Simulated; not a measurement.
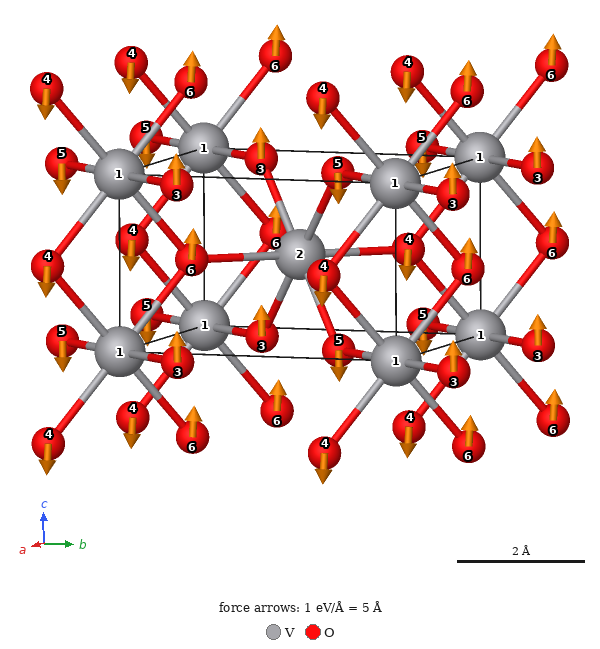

A changed version of solid VO$_{2}$ (built on the VO2-type type), with the computed forces as orange arrows. Besides, the cell is strained by +1.5 % along [2 0 3], −1.5 % along [2 0 −3], none along the third axis (volume 0.0 %). The picture is a ball-and-stick view of the cell of the calculation, seen slightly off an axis.

Method: DFT PBE, spin-orbit coupling, plane waves, PAW. (plane-wave cutoff 420 eV; k-point mesh 6 × 6 × 10; occupations gaussian; smearing width 0.05 eV; spin-orbit)

Q: Describe the distortion and the response.

A: The atoms keep their fractional coordinates. No relaxation follows. It costs 3.9 meV per atom. The pressure goes from 0.0 to 0.2 GPa. The principal stresses (compression positive) are 4.5 GPa along [2 0 −3], 0.2 GPa along b, −4.0 GPa along [2 0 3]. The largest forces, 0.1 eV/Å, act on O3, O4, O5 and O6; on O6 it points along +c. The absolute magnetisation stays at 2.43 μB per cell. It is metallic before and after. Some distances before and after: O–V 1.922 → 1.902 to 1.942 Å. The space group (tolerance 0.01 Å) goes from P4_2/mnm (No. 136) to P2_1/c (No. 14).

Wall time of the runs with 6 atoms in the input: PBE fixed-volume relaxation with spin-orbit coupling, 41 s; PBE single point with spin-orbit coupling, 48 s. They ran on 4 threads of Arm Neoverse V2. Each time covers all that its run computed. The hosts were shared with other jobs. The program was a development build.
